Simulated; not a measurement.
# Single-point calculation of Ni2Si (part 2 of 2)

The same run, continued: Ni2Si (Pnma, 12 atoms in the cell); DFT PBE, scalar-relativistic, plane waves, PAW, spin-polarised; cutoff 420 eV, 4×6×4 k-mesh, Gaussian smearing of 0.1 eV, collinear spins. The structure derives from an entry of the Crystallography Open Database. It belongs to a series of runs on one base structure; here: structure reported for this formula (Pnma, No. 62).

Geometry of the input (Å; fractional positions):
```
4.9900  0.0000  0.0000
0.0000  3.7200  0.0000
0.0000  0.0000  7.0600
Si 0.2360  0.2500  0.3860
Si 0.2640  0.7500  0.8860
Si 0.7360  0.2500  0.1140
Si 0.7640  0.7500  0.6140
Ni 0.9580  0.2500  0.7970
Ni 0.5420  0.7500  0.2970
Ni 0.4580  0.2500  0.7030
Ni 0.0420  0.7500  0.2030
Ni 0.3250  0.2500  0.0630
Ni 0.1750  0.7500  0.5630
Ni 0.8250  0.2500  0.4370
Ni 0.6750  0.7500  0.9370
```

## Output, continued
```
  k-point 0 ↑: bands = ["-86.5369", "-86.5368", "-86.5331", "-86.5331", "-86.1327", "-86.1326", "-86.1258", "-86.1258", "-47.0362", "-47.0358", "-47.0310", "-47.0307", "-46.9504", "-46.9473", "-46.9278", "-46.9257", "-46.9060", "-46.9043", "-46.8905", "-46.8888", "-46.5813", "-46.5809", "-46.5786", "-46.5765", "-46.5762", "-46.5760", "-46.5179", "-46.5170", "-46.5020", "-46.4980", "-46.4872", "-46.4867", "4.5343", "7.1048", "7.1496", "8.8025", "10.6980", "10.8364", "11.7005", "11.9636", "12.3173", "12.4315", "12.7938", "12.9091", "13.0828", "13.1625", "13.2292", "13.2966", "13.6767", "13.6976", "13.7781", "13.8178", "13.9673", "14.1872", "14.2890", "14.4192", "14.5304", "14.5637", "14.7893", "14.8259", "14.9180", "14.9274", "15.1002", "15.1436", "15.2276", "15.2485", "15.4846", "15.5200", "15.5208", "15.6326", "15.6420", "15.7746", "15.8185", "15.9216", "15.9848", "16.0847", "16.1270", "16.2625", "16.4907", "17.0185", "17.9035", "18.0933", "19.2446", "19.5447", "19.8527", "20.0811", "21.0668", "21.0962", "21.4338", "21.6980", "22.0813", "22.4634", "23.2995", "23.6646", "23.6959", "24.6141", "24.7353", "25.3422", "25.4151", "25.9189", "26.5657", "26.8174", "27.6938", "28.1192", "28.3420", "28.5166"]
  k-point 1 ↑: bands = ["-86.5369", "-86.5368", "-86.5331", "-86.5331", "-86.1326", "-86.1326", "-86.1258", "-86.1258", "-47.0361", "-47.0359", "-47.0309", "-47.0307", "-46.9500", "-46.9478", "-46.9274", "-46.9259", "-46.9057", "-46.9045", "-46.8902", "-46.8891", "-46.5813", "-46.5809", "-46.5783", "-46.5765", "-46.5764", "-46.5760", "-46.5178", "-46.5171", "-46.5014", "-46.4986", "-46.4872", "-46.4868", "4.7148", "6.0814", "8.1443", "8.8171", "10.7995", "10.9748", "11.4992", "11.8350", "12.2070", "12.5072", "12.7662", "12.8615", "12.9949", "13.0497", "13.1923", "13.3000", "13.7193", "13.7811", "13.7821", "13.7911", "14.0794", "14.2500", "14.2930", "14.3235", "14.4881", "14.4977", "14.6848", "14.8484", "14.8891", "14.9393", "15.1501", "15.1861", "15.3247", "15.3427", "15.4038", "15.4823", "15.5812", "15.6567", "15.6644", "15.7799", "15.8198", "15.9704", "16.0265", "16.2231", "16.2365", "16.3412", "16.5308", "16.9548", "17.4221", "18.2695", "18.6013", "18.7276", "20.6584", "20.9103", "21.0937", "21.2360", "21.2806", "21.6986", "21.7339", "23.1372", "23.4135", "23.6564", "23.8554", "24.6342", "24.7549", "24.9232", "25.5059", "25.9173", "26.0306", "26.3641", "26.9685", "27.9400", "27.9652", "28.1159"]
  k-point 2 ↑: bands = ["-86.5369", "-86.5369", "-86.5331", "-86.5331", "-86.1326", "-86.1326", "-86.1258", "-86.1258", "-47.0360", "-47.0360", "-47.0308", "-47.0308", "-46.9490", "-46.9490", "-46.9266", "-46.9266", "-46.9051", "-46.9051", "-46.8897", "-46.8897", "-46.5811", "-46.5811", "-46.5774", "-46.5774", "-46.5762", "-46.5762", "-46.5175", "-46.5175", "-46.5000", "-46.5000", "-46.4870", "-46.4870", "5.2445", "5.2445", "8.7186", "8.7186", "11.1025", "11.1025", "11.4159", "11.4159", "12.3159", "12.3159", "12.7167", "12.7167", "13.0335", "13.0335", "13.1839", "13.1839", "13.7146", "13.7146", "13.8843", "13.8843", "14.1820", "14.1820", "14.3033", "14.3033", "14.4629", "14.4629", "14.7958", "14.7958", "14.9161", "14.9161", "15.1966", "15.1966", "15.3214", "15.3214", "15.4197", "15.4197", "15.6230", "15.6230", "15.7775", "15.7775", "16.0237", "16.0237", "16.1508", "16.1508", "16.2238", "16.2238", "16.8543", "16.8543", "17.4080", "17.4080", "18.8863", "18.8863", "20.1871", "20.1871", "21.2063", "21.2063", "21.7487", "21.7487", "23.1409", "23.1409", "24.2698", "24.2698", "24.3342", "24.3342", "24.3951", "24.3951", "24.8016", "24.8016", "25.9094", "25.9094", "27.3945", "27.3945", "27.7154", "27.7154"]
  k-point 35 ↓: bands = ["-86.5349", "-86.5349", "-86.5349", "-86.5349", "-86.1292", "-86.1292", "-86.1292", "-86.1292", "-47.0339", "-47.0339", "-47.0339", "-47.0339", "-46.9412", "-46.9412", "-46.9412", "-46.9412", "-46.8953", "-46.8953", "-46.8953", "-46.8953", "-46.5788", "-46.5788", "-46.5788", "-46.5788", "-46.5459", "-46.5459", "-46.5459", "-46.5459", "-46.4943", "-46.4943", "-46.4943", "-46.4943", "7.9687", "7.9687", "7.9687", "7.9687", "10.1205", "10.1205", "10.1205", "10.1205", "12.7069", "12.7069", "12.7069", "12.7069", "13.0217", "13.0217", "13.0217", "13.0217", "13.6941", "13.6941", "13.6941", "13.6941", "14.1005", "14.1005", "14.1005", "14.1005", "14.5657", "14.5657", "14.5657", "14.5657", "14.9059", "14.9059", "14.9059", "14.9059", "15.3349", "15.3349", "15.3349", "15.3349", "15.5645", "15.5645", "15.5645", "15.5645", "15.7633", "15.7633", "15.7633", "15.7633", "16.4357", "16.4357", "16.4357", "16.4357", "17.8244", "17.8244", "17.8244", "17.8244", "19.8112", "19.8112", "19.8112", "19.8112", "22.2174", "22.2174", "22.2174", "22.2174", "24.1819", "24.1819", "24.1819", "24.1819", "27.2773", "27.2773", "27.2773", "27.2773", "27.8630", "27.8630", "27.8630", "27.8630", "29.2579", "29.2579"]
--- Löwdin populations: 12 sites ---
  site symbol       q [e]    m [muB]
     0     Si      4.4300    -0.0000
     1     Si      4.4300    -0.0000
     2     Si      4.4300    -0.0000
     3     Si      4.4300    -0.0000
     4     Ni     17.5441    -0.0000
     5     Ni     17.5441    -0.0000
     6     Ni     17.5441    -0.0000
     7     Ni     17.5441    -0.0000
     8     Ni     17.5734    -0.0000
     9     Ni     17.5734    -0.0000
    10     Ni     17.5734    -0.0000
    11     Ni     17.5734    -0.0000
  spilling = 0.011313 (of n_electrons = 160.000000)
```

## File populations.tsv
```
# site	symbol	l	j	q_up	q_dn
# orbitals = lowdin
# n_electrons = 160.000000
# spilling = 0.011313
0	Si	0_3S	-	0.683189	0.683189
0	Si	1_3P	-	1.531799	1.531799
1	Si	0_3S	-	0.683189	0.683189
1	Si	1_3P	-	1.531799	1.531799
2	Si	0_3S	-	0.683189	0.683189
2	Si	1_3P	-	1.531799	1.531799
3	Si	0_3S	-	0.683189	0.683189
3	Si	1_3P	-	1.531799	1.531799
4	Ni	0_3S	-	0.995989	0.995989
4	Ni	0_4S	-	0.300720	0.300720
4	Ni	1_3P	-	2.998192	2.998192
4	Ni	2_3D	-	4.477136	4.477136
5	Ni	0_3S	-	0.995989	0.995989
5	Ni	0_4S	-	0.300720	0.300720
5	Ni	1_3P	-	2.998192	2.998192
5	Ni	2_3D	-	4.477136	4.477136
6	Ni	0_3S	-	0.995989	0.995989
6	Ni	0_4S	-	0.300720	0.300720
6	Ni	1_3P	-	2.998192	2.998192
6	Ni	2_3D	-	4.477136	4.477136
7	Ni	0_3S	-	0.995989	0.995989
7	Ni	0_4S	-	0.300720	0.300720
7	Ni	1_3P	-	2.998192	2.998192
7	Ni	2_3D	-	4.477136	4.477136
8	Ni	0_3S	-	0.992990	0.992990
8	Ni	0_4S	-	0.305465	0.305465
8	Ni	1_3P	-	2.995794	2.995794
8	Ni	2_3D	-	4.492467	4.492467
9	Ni	0_3S	-	0.992990	0.992990
9	Ni	0_4S	-	0.305465	0.305465
9	Ni	1_3P	-	2.995794	2.995794
9	Ni	2_3D	-	4.492467	4.492467
10	Ni	0_3S	-	0.992990	0.992990
10	Ni	0_4S	-	0.305465	0.305465
10	Ni	1_3P	-	2.995794	2.995794
10	Ni	2_3D	-	4.492467	4.492467
11	Ni	0_3S	-	0.992990	0.992990
11	Ni	0_4S	-	0.305465	0.305465
11	Ni	1_3P	-	2.995794	2.995794
11	Ni	2_3D	-	4.492467	4.492467
```

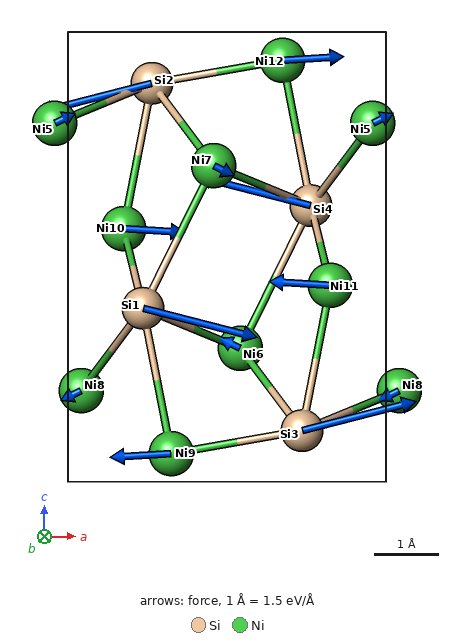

Figure 1. Forces on the atoms as blue arrows (ball-and-stick view of the cell of the calculation, along the b axis; atoms are numbered from 1 in the order of the input). The largest act on all 4 Si atoms (2.79 eV/Å); Ni9, Ni10, Ni11, Ni12 (1.47 eV/Å). The geometry is not a stationary point of this energy.

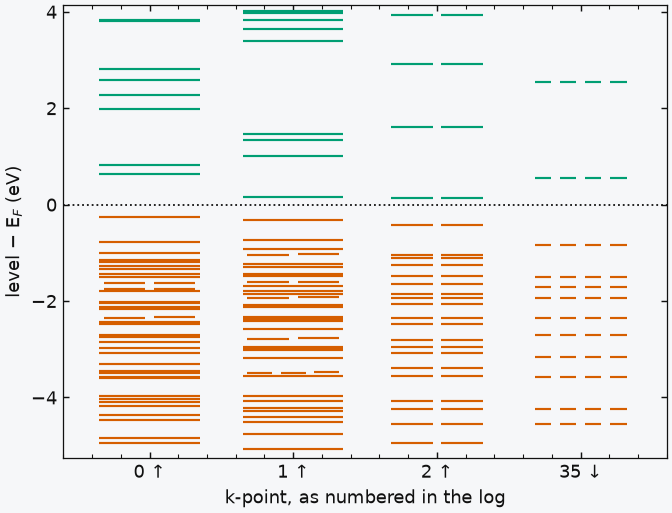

Figure 2. Kohn–Sham levels near the Fermi level (dotted) at the few k-points that the log prints; levels within 0.02 eV of each other stand side by side. The system is metallic on the full mesh.

## Key numbers

```csv
quantity,value
outcome,converged
space group (tolerance 0.01 Å),Pnma (62)
electrons treated,160
free energy,−49266.3739 eV
Fermi energy,17.266 eV
gap on the k-point mesh,none (metallic)
net moment of the cell,0.00 μB
integrated absolute moment,0.00 μB
pressure,7.89 GPa
largest force (length of the vector),2.791 eV/Å
wall time,36 s (CPU time 2.2 min)
peak memory,1 GiB
```

## Notes

The program warns: starting moments were lost or changed.

Hardware used: 4 threads of Arm Neoverse V1. The host was shared, and the program was a development build.
